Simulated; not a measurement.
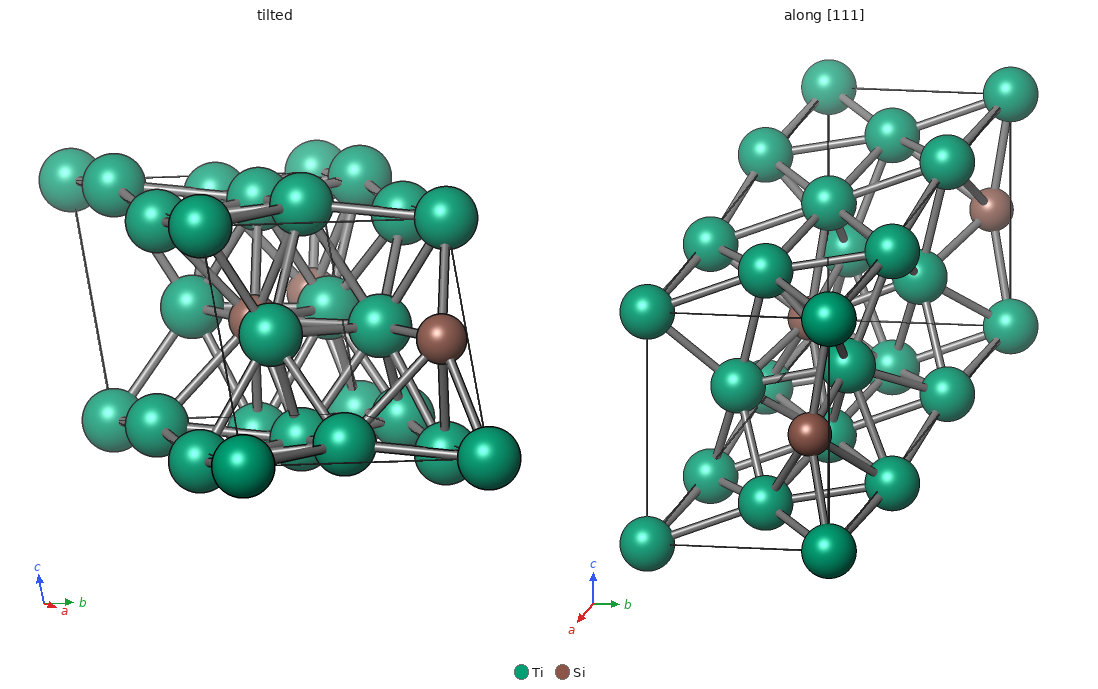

A ball-and-stick rendering, viewed slightly off an axis and along [111]. Thin lines show the conventional unit cell, with boundary atoms drawn in all their periodic places. Cell: a = 8.739 Å, b = 5.046 Å, c = 5.311 Å, α = 90.00°, β = 123.26°, γ = 90.00°.

State composition, symmetry and coordination.

The solid is Ti₅Si. The space group is C2 (No. 5); the lattice is base-centred monoclinic. The cell has 12 atoms, namely 10 Ti, 2 Si. Coordination numbers (contacts within bonding distance): Ti 10 to 12 (mean 11.2) and Si 10. Some metal-metal contacts may not be counted.

The structure was taken from a structure listed in the Materials Project. Earlier steps of the study may have refined or changed the cell and positions. It was run through an electronic-structure code as a DFT input.

At this level of theory the cell isn't at rest (force components up to 0.6 eV/Å), so its distances can differ from those at equilibrium, the more so the softer the solid.

Run time: the PBE single point behind this (6 atoms in its input) took 2.6 min (wall time) on one thread of Intel Xeon Platinum 8259CL (Skylake/Cascade Lake), with a peak memory of 1.4 GiB. The host was shared, and the program was a development build.
